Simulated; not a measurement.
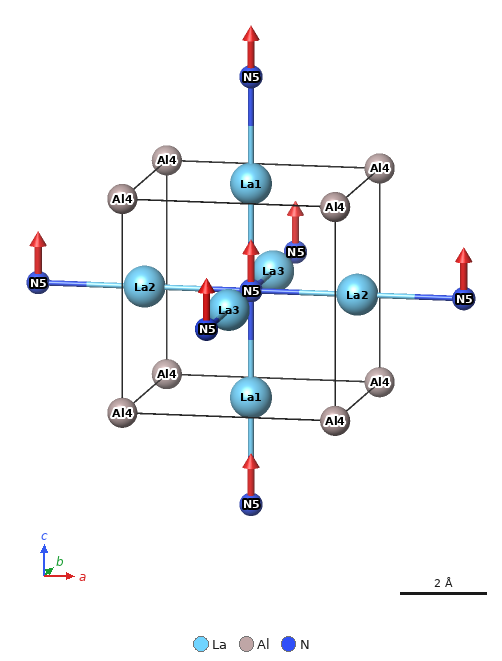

One vibrational mode of a crystal of La$_{3}$AlN at the zone centre. The red arrows give the relative displacements of the atoms. The picture is a ball-and-stick view of the cell of the calculation, seen slightly off an axis.

Computed with an electronic-structure code, DFT PBE, scalar-relativistic, plane waves, PAW. (plane-wave cutoff 420 eV; k-point mesh 8 × 8 × 8; occupations fermi dirac; smearing width 0.15 eV; no spin polarisation)

The frequencies depend somewhat on the k-mesh and the smearing.

Give the symmetry, activity and frequency of this mode.

Answer. This is the T₁u mode (triply degenerate; one member of the set is drawn) at 290 cm⁻¹, the highest optical level, infrared-active by symmetry. The La and Al atoms hardly move; the N sublattice moves as a whole against them, along c; it stretches the shortest La–N bonds (2.55 Å); the kinetic energy is shared as N 97 %, La 3 %. The crystal is a metal, so free carriers screen the infrared response.

Cost: the PBE phonon run behind this took 12 min (wall time) on one thread of Intel Xeon at 2.5 GHz (Skylake/Cascade Lake), with a peak memory of 1.9 GiB. The host was shared, and the program was a development build.
